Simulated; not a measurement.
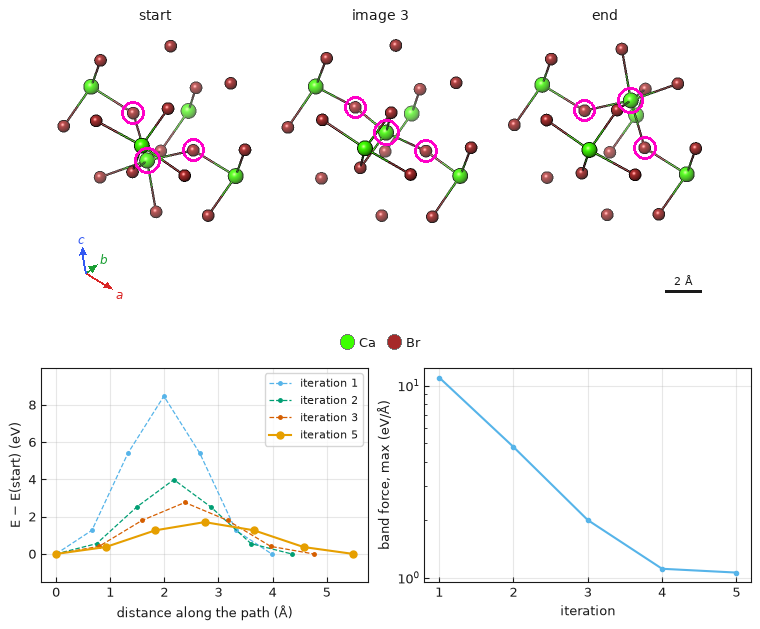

A nudged-elastic-band calculation for a defect cell of composition Ca7Br16 (cell charge −2) with a Ca vacancy (23 atoms in the cell). Images are numbered from 0 (start) to 6 (end). The plot follows the band through its iterations. A ball-and-stick model of the atoms within 5.6 Å of the middle of the path, seen slightly off an axis. The atoms that move most are ringed. Bonds to atoms that aren't drawn are left out.

Method: DFT PBEsol, scalar-relativistic, plane waves, PAW. Set-up: plane-wave cutoff 420 eV; k-point mesh 2 × 2 × 2; Gaussian smearing 0.05 eV; 5 movable images; no climbing image; force threshold 0.05 eV/Å; iteration limit 5.

Q: Did the band converge, and can the barrier be trusted?

A: The result isn't final. The band hadn't converged when the run stopped after 5 iterations. The largest component of the band force went from 11 to 1.1 eV/Å. The barrier read from it is provisional: over the last two iterations the highest image moved from 2.76 eV to 1.71 eV. The first iteration put the highest image at 8.46 eV. The barrier is about 1.71 eV in both directions, with image 3 at the top; the ends have the same energy.

Limits of the set-up: the cell is charged, on a uniform background, and energies carry no finite-size correction.

The run took 5.8 min on 4 threads of Arm Neoverse V2, on a shared host, peak memory 4.3 GiB.
